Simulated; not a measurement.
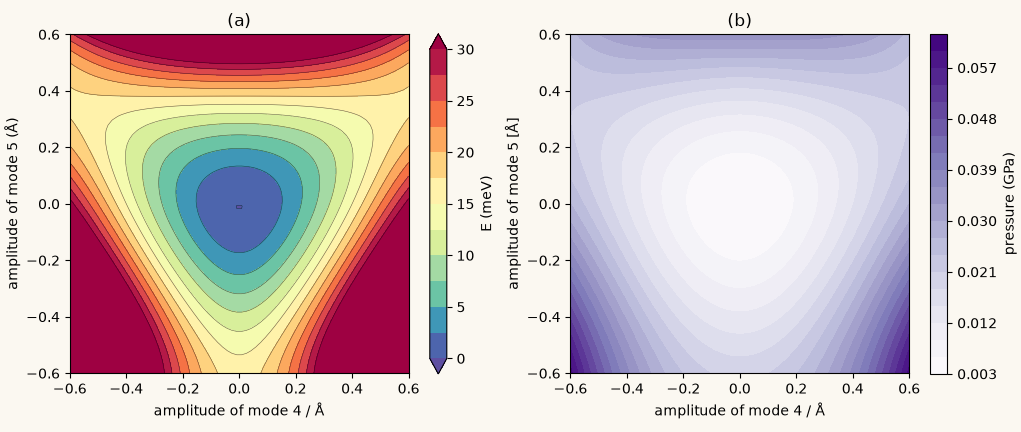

Cs (P6_3/mmc, No. 194; 2 atoms in the cell). 
- The energy is mapped over two normal modes frozen in (zone-centre modes of the 2-atom cell of this scan).
- The first coordinate is: amplitude of mode 4 (15 cm⁻¹), largest displacement; the second: amplitude of mode 5 (15 cm⁻¹), largest displacement.
- Nothing is relaxed (the cell and all other modes fixed).
- The grid has 5 × 5 points; 15 points were computed and 10 follow by symmetry.
- Points are written as (first, second).
- Energies are in meV per cell, from the lowest grid point.
- The calculation used an electronic-structure code, DFT LDA, scalar-relativistic, plane waves, PAW. Settings: cutoff 420 eV, k-mesh 12×12×6 in the order of the run's cell vectors, gaussian smearing 0.15 eV, no spin polarisation.

Panel (a) is the energy; panel (b) is the computed pressure, in GPa.

In the figure: filled contours, one colour for all values above the top of the scale. Between grid points the surface is interpolated.

Question: How does the pressure vary over the map, and what is it at the lowest grid point?

Answer: It runs from 0.00 GPa at (0.0 Å, 0.0 Å) to 0.06 GPa at (−0.6 Å, −0.6 Å). At the lowest grid point, (0.0 Å, 0.0 Å), it is 0.00 GPa.

The run behind this (2 atoms in its input) took 16 min of wall time on one thread of Arm Neoverse N1. Launch command: `dft run input.yaml --threads 1 --pin off --max-ram 2048MiB --backend cpu --events-out ev --progress --plain --runs-dir out`. The host was shared with other jobs. The program was a development build.
